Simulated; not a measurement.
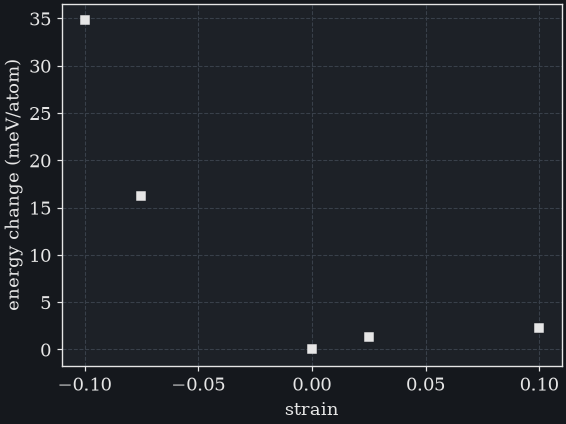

The plot gives the computed energy change against strain for SiNi, space group Pmmn (No. 59).

Structure:
```
CELL_PARAMETERS angstrom
3.05528 0.00000 0.00000
0.00000 3.25831 0.00000
0.00000 0.00000 4.70939
ATOMIC_POSITIONS crystal
Si 0.50000 0.50000 0.84318
Si 0.00000 0.00000 0.15682
Ni 0.50000 0.50000 0.34231
Ni 0.00000 0.00000 0.65769
```

How it was computed, with an electronic-structure code: homogeneous strain of a crystal along one Voigt pattern with engineering shear, fractional coordinates fixed, by plane-wave density functional theory with PAW datasets, free energies less that of the undisturbed cell; scalar-relativistic. Level: PBE, no spin polarisation.

wave cutoff 420 eV; k mesh 16×14×10; occupations Gaussian; smearing width 0.15 eV; k shift (0, 0, 0) (mesh steps); start relaxed; strain pattern (1, -1, 0, 0, 0, 0) (xx yy zz yz xz xy with engineering shear).

The points at strain −0.050 and 0.075 are left out of the plot. What values does the calculation give there?

```
strain  energy change (meV/atom)
-0.050                      5.49
 0.075                      0.17
```

Keep in mind: no spin polarisation, a magnetic state may lie lower.

Cost: 7 of the runs behind this (PBE single point; inputs of 4 atoms) took 25 to 38 s of wall time each (median 27 s), on one thread of Arm Neoverse V1. Launch command: `dft run input.yaml --threads 1 --pin off --max-ram 2560MiB --backend cpu --events-out ev --progress --plain --runs-dir out`. The hosts were shared, and the program was a development build.
